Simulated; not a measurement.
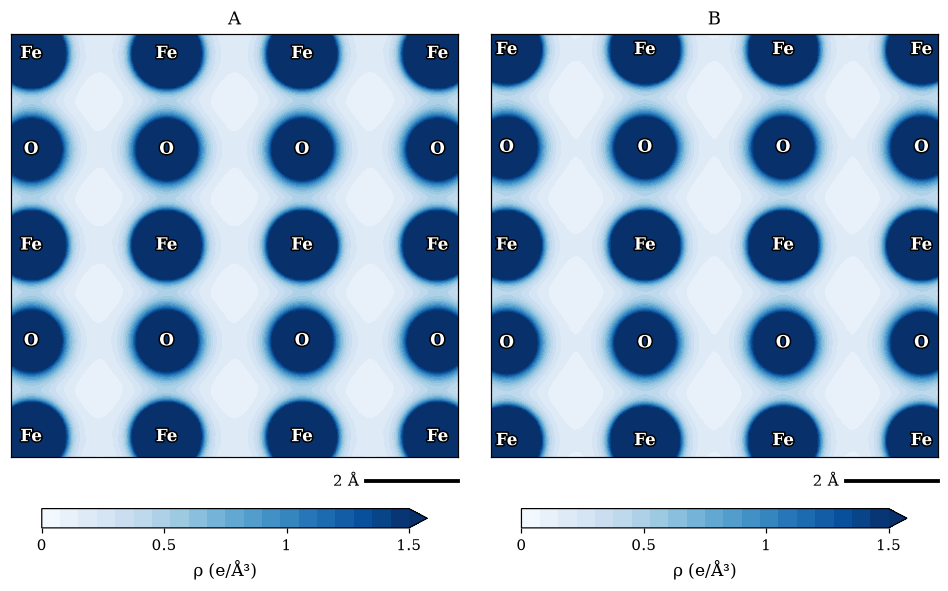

FeO. The valence charge density (pseudo) of two cells that differ in size, on the (101̄) plane of each (indices in the axes of the calculation cell), at one length scale and on one colour scale; one has 9.0 and the other 9.6 Å³ an atom.

The calculation used DFT PBEsol, scalar-relativistic, plane waves, PAW.

Core electrons are frozen (PAW), and the valence fields are smoothed inside the atomic spheres.

### Which panel shows the smaller cell, and what does the compression change?

Panel A is the smaller cell, by 6 % in volume. From the larger cell to the smaller, the shortest Fe–O contact goes from 2.12 to 2.08 Å, and the density at its midpoint from 0.44 to 0.48 e/Å³; the pressure goes from 0.0 to 14 GPa.

Wall-clock times with 2 atoms in the input: PBEsol single point, 12 s on one thread of Arm Neoverse V2; PBEsol cell relaxation, 18 s on 2 threads of Arm Neoverse V1. Each time covers all that its run computed. The hosts were shared, and the program was a development build.
